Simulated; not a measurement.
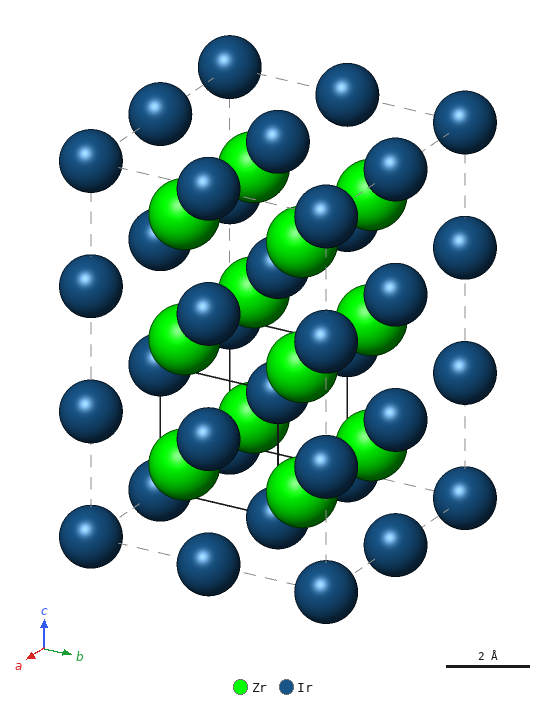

The figure gives a spheres-only picture of the atoms, viewed from a general direction. Solid lines give the conventional unit cell, repeated here 2×2×3 times. Cell: a = 3.307 Å, b = 3.307 Å, c = 3.307 Å, α = 90.00°, β = 90.00°, γ = 90.00°.

The compound is ZrIr. The structure has Pm-3m (No. 221) symmetry and a primitive cubic lattice. The structure type is caesium chloride (CsCl, B2) type. Content of the cell: 1 Zr, 1 Ir (Z = 1). About every Zr there are eight Ir in a cubic arrangement at about 2.9 Å. Ir is linked to eight Zr in a cubic arrangement at about 2.9 Å. Some metal-metal contacts may not be counted.

Starting structure: a structure as deposited in the Crystallography Open Database. This is the structure after a relaxation with DFT PBE, scalar-relativistic, plane waves, PAW.

The PBE cell relaxation behind this (2 atoms in its input) needed 32 s of wall time on one thread of Intel Xeon Platinum 8488C (Sapphire Rapids), with a peak memory of 0.45 GiB. The host was shared with other jobs. The program was a development build.
